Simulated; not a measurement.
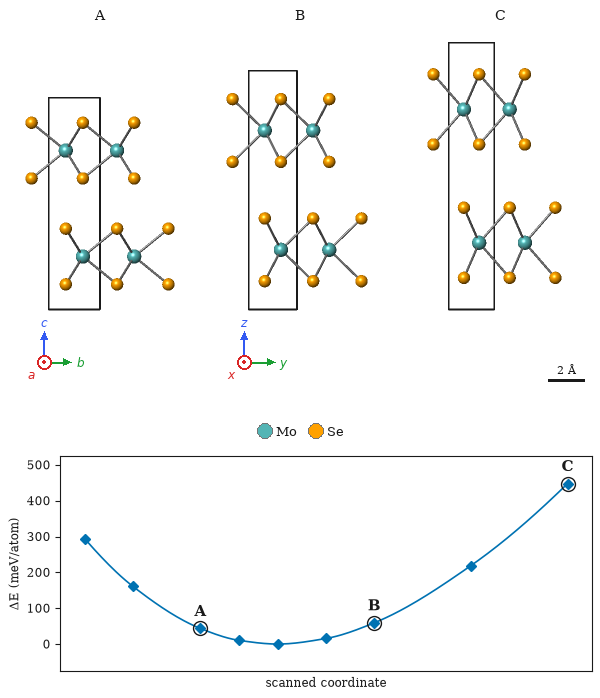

A scan of solid MoSe₂ (P6_3/mmc) along one coordinate. x, y and z are the Cartesian axes of the input. A ball-and-stick model of the cell of the calculation, repeated 2 × 2 × 1 with one cell outlined, seen along the a axis.

These are results of DFT PBE+D3(BJ), scalar-relativistic, plane waves, PAW, not measurements. Set-up: plane-wave cutoff 420 eV; k-point mesh 12 × 12 × 4; occupations gaussian; smearing width 0.05 eV; no spin polarisation. Energies (free energies at the smearing named) are counted from the relaxed crystal.

**Which coordinate changes from frame to frame?**

The ratio of the cell's length along z to its lengths across, counted as 1 for the reference, is changed at fixed volume (a c/a path), with the atoms kept at their fractional coordinates. In the frames the relative ratio is 0.92 (A), 1.10 (B), 1.30 (C). The lowest computed point lies at the relative ratio 1.00 (0 meV/atom). The end points stand at 295 meV/atom (0.80) and 448 meV/atom (1.30). The distortion keeps the space group P6_3/mmc. At the relative ratio 1.30 the cell of the drawing goes a 3.276 → 3.002 Å, b 3.276 → 3.002 Å, c 12.732 → 15.165 Å. The band gap on the mesh, 0.77 eV in the reference, closes at 0.80, 0.85, 1.30.

Run times: 9 of the runs behind this (PBE+D3(BJ) single point; inputs of 6 atoms) needed 5.5 to 6.1 s of wall time each (median 5.8 s), on one thread of AMD EPYC 9R45 (Zen 5). Launch command: `dft run input.yaml --threads 1 --pin off --max-ram 2560MiB --backend cpu --events-out ev --progress --plain --runs-dir out`. The hosts were shared with other jobs. The program was a development build.
